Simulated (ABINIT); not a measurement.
## Geometry relaxation of TiSe (part 4 of 4)

The same run, continued: TiSe (P6₃/mmc, 4 atoms in the cell); Kohn-Sham DFT of a periodic cell, LDA, JTH PAW LDA v2.0, no spin polarisation (ABINIT 10.8.3); cutoff 408.17 eV, 9×9×5 k-mesh, fermi-dirac of 0.05 eV. The structure derives from an entry of the Crystallography Open Database.

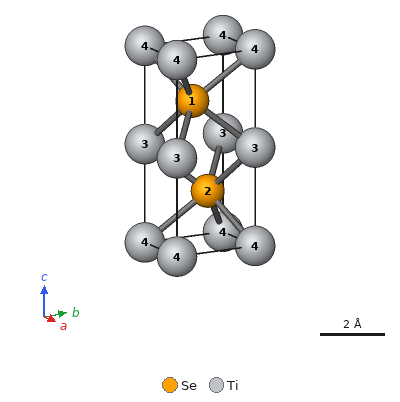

Fig. 1: The input geometry (ball-and-stick view of the cell of the calculation, seen slightly off an axis; atoms are numbered from 1 in the order of the input).

**Input**
```
# Pseudopotentials
pp_dirpath "./"
pseudos "Se.LDA_PW-JTH.xml, Ti.LDA_PW-JTH.xml"

# Structure
acell 3.559 3.559 6.22 Angstrom
rprim
     1.0000000000     0.0000000000     0.0000000000
    -0.5000000000     0.8660254038     0.0000000000
     0.0000000000     0.0000000000     1.0000000000
ntypat 2
znucl 34 22
natom 4
typat 1 1 2 2
xred
     0.6666666667     0.3333333333     0.7500000000
     0.3333333333     0.6666666667     0.2500000000
     0.0000000000     0.0000000000     0.5000000000
     0.0000000000     0.0000000000     0.0000000000
chkprim 0
chksymtnons 0
tolsym 1.0e-6

# Plane-wave basis
ecut 15.0
pawecutdg 30.0
pawovlp -1

# k points
kptopt 1
ngkpt 9 9 5
nshiftk 1
shiftk 0.0 0.0 0.0

# Exchange and correlation
ixc 7

# Bands and occupations
nband 22
occopt 3
tsmear 0.05 eV

# SCF cycle
nstep 100
tolvrs 1.0e-9

# Output
iomode 3
prtwf 0
prtden 0
prteig 0
prtebands 0
enunit 1

# Relaxation
ionmov 2
ntime 60
tolmxf 0.0005
optcell 2
dilatmx 1.08
ecutsm 0.5
```

Launched with:
```bash
abinit run.abi > log 2>&1
```

**Results in brief**

| quantity | value |
| --- | --- |
| outcome | converged |
| space group (tolerance 0.01 Å) | P6₃/mmc (194) |
| electrons treated | 36 |
| free energy | −3727.5903 eV |
| Fermi energy | 6.606 eV |
| gap on the k-point mesh | none (metallic) |
| pressure | 0.01 GPa |
| final volume | 64.47 Å³ |
| largest force (length of the vector) at the end | under 0.001 eV/Å |
| final cell | a = 3.336 Å, b = 3.336 Å, c = 6.689 Å, α = 90.00°, β = 90.00°, γ = 120.00° |
| hardware | 1 thread of Arm Neoverse V1, 24 GiB of memory available, shared host |
| wall time | 4.8 min |
| peak memory | 0.13 GiB |
